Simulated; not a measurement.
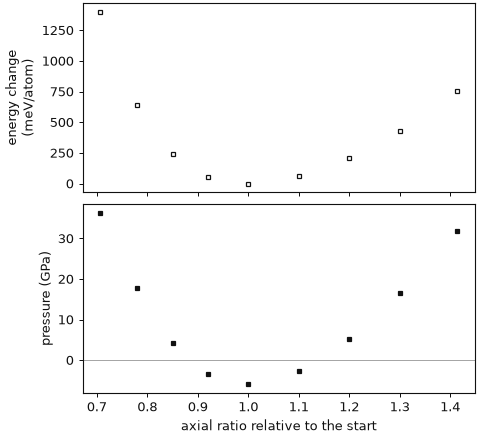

The figure shows the energy change and pressure against relative axial ratio for YN, space group Fm-3m (No. 225).

Cell as given: a = 3.449 Å, b = 3.449 Å, c = 3.449 Å, α = 60.00°, β = 60.00°, γ = 60.00°; 2 atoms.

How it was computed, with an electronic-structure code: deformation of a crystal at fixed volume, lengths along the axis scaled against those across it, fractional coordinates fixed, by plane-wave density functional theory with PAW datasets, free energies less that of the undisturbed cell, pressure positive in compression; scalar-relativistic. Level: LDA, no spin polarisation.

| setting | value |
| --- | --- |
| wave cutoff | 420 eV |
| k mesh | 14×14×14 |
| occupations | Gaussian |
| smearing width | 0.03 eV |
| k shift | (0, 0, 0) (mesh steps) |
| start | as given |
| path | tetragonal |
| axis direction | (0, 0, 1) (Cartesian unit vector) |

Give the values behind the plot as a table.

```tsv
axial ratio relative to the start	energy change (meV/atom)	pressure (GPa)
0.707	1400	36.4
0.780	641	17.9
0.850	241	4.3
0.920	56	-3.3
1.000	0	-6.0
1.100	60	-2.8
1.200	210	5.2
1.300	429	16.5
1.414	756	31.9
```

Caveats: narrow smearing for a metal; reference crystal is not relaxed.

Timing: 9 of the runs behind this (LDA single point; inputs of 2 atoms) took 4.3 to 10 s of wall time each (median 7.3 s), on one thread of Arm Neoverse N1. Launch command: `dft run input.yaml --threads 1 --pin off --max-ram 1228MiB --backend cpu --events-out ev --progress --plain --runs-dir out`. The hosts were shared, and the program was a development build.
